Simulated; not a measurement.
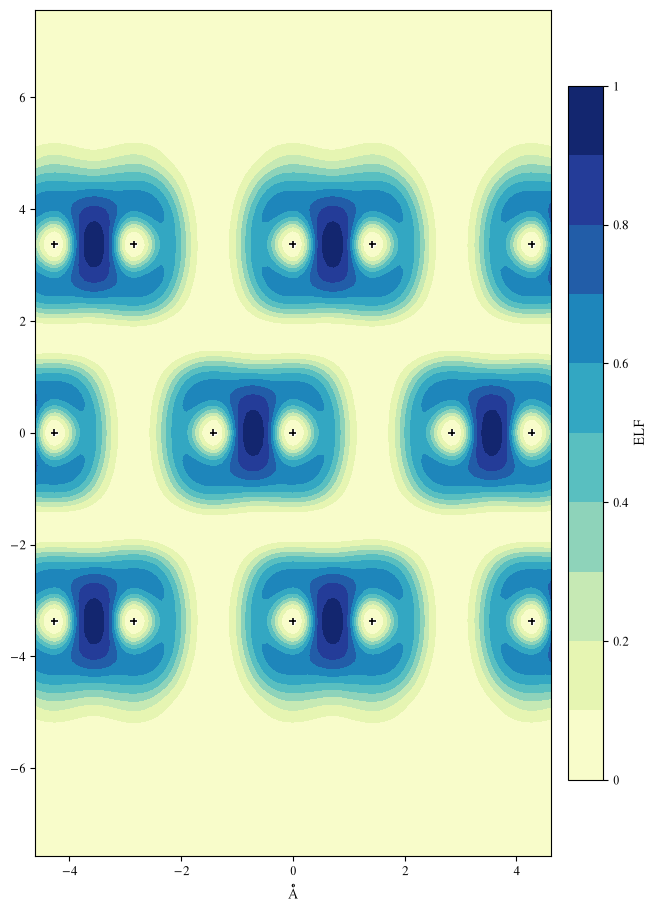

The ELF on a plane through atoms (crosses mark nuclei in the plane).

Computed with an electronic-structure code, DFT PBE+D3(BJ), scalar-relativistic, plane waves, PAW.

Candidates:
A. C (slab), a = 4.93 Å, b = 4.93 Å, c = 23.74 Å, α = 90.00°, β = 90.00°, γ = 120.00°. 
B. Te₂W (slab), a = 3.48 Å, b = 6.31 Å, c = 34.39 Å, α = 90.00°, β = 90.00°, γ = 90.00°. Changed on purpose from its base cell (equal strain along x and y +0.008, atoms relaxed).
C. Pt₄Au (slab), a = 2.78 Å, b = 2.78 Å, c = 25.80 Å, α = 90.00°, β = 90.00°, γ = 120.00°. Computed without spin polarisation.

### Which system is this?

Candidate A: C on the (110) plane of the calculation cell, a cut from vacuum to vacuum, which holds C. C–C (1.42 Å): the ELF peaks at about 0.95 between the atoms; localised, covalent bonding.

Time and hardware: 3 timed runs behind this (PBE+D3(BJ) relaxation; inputs of 5 to 24 atoms) took 24 to 54 s of wall time each, on 2 threads of various AMD EPYC, Arm Neoverse and Intel Xeon processors. The hosts were shared, and the program was a development build.
